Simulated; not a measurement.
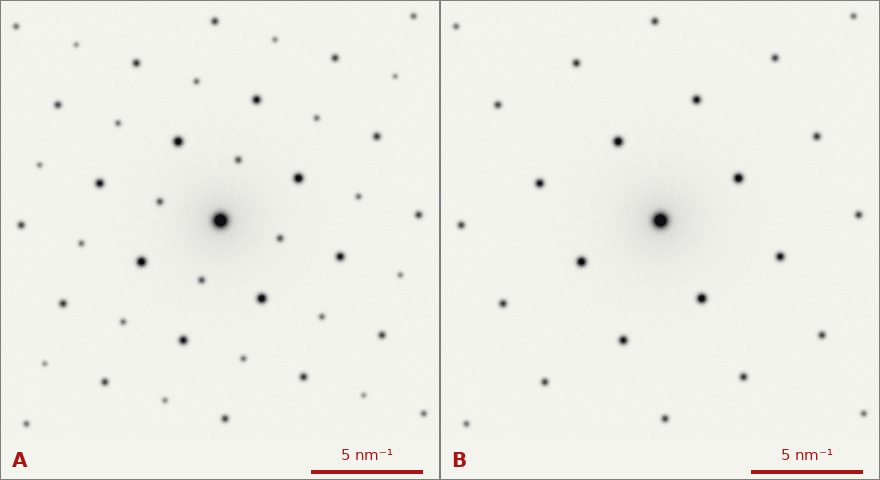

Two kinematic electron diffraction simulations (300 kV, B = 0.5 Å²) along [001] of MnHg, space group P4/mmm (No. 123), a = 3.524 Å, c = 3.306 Å. In one, Mn and Hg are ordered as in the structure; in the other they share their sites at random (average scattering factor, positions unchanged, diffuse scattering left out). Structure: the geometry relaxed with DFT, PAW plane waves, pbe+U.

Which pattern belongs to the ordered crystal, and which reflections tell?

Answer. A is ordered. It has superlattice reflections such as 0 1 0, 1 0 0, 1 -2 0, 1 2 0 (d = 3.52 Å for the first), whose structure factor is proportional to f(Mn) − f(Hg); they vanish when the two elements are mixed, because the mixed crystal has a smaller primitive cell, and only the fundamental reflections remain.

Timing: the run behind this (4 atoms in its input) needed 2.2 min of wall time on 2 threads of AMD EPYC 9R45 (Zen 5), with a peak memory of 0.92 GiB. The host was shared, and the program was a development build.
